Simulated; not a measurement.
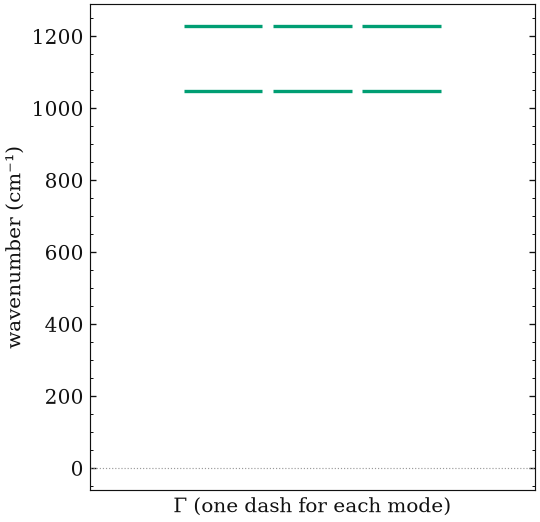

The plot gives the computed zone-centre optical phonon frequencies (the three acoustic modes are left out).

Calculation: harmonic phonon frequencies at the zone centre with atoms at rest in the given cell, without the long-range term of polar modes, the three translations left out, imaginary frequencies are negative; plane waves with PAW datasets, Γ-centred k mesh. Level: LDA, no spin polarisation.

For which of these solids was it computed?
A. SnI₂, Fm-3m (No. 225), 36.8 Å³/atom
B. ScH₂, Fm-3m (No. 225), 8.6 Å³/atom
C. HfMgN₂, R-3m (No. 166), 10.8 Å³/atom

B, ScH₂: modes from 1048.5 to 1227.7 cm⁻¹. The others give: SnI₂, modes from 41.1 to 92.2 cm⁻¹; HfMgN₂, modes from 161.8 to 659.3 cm⁻¹.

For ScH₂, limits of the calculation: metal sensitive to the k mesh.

For SnI₂, limits of the calculation: response not fully shown to be converged on the k mesh.

Cost: 3 timed runs behind this (LDA phonon) took 27 s to 12 min of wall time each, on one thread (processor not recorded). The program was a development build.
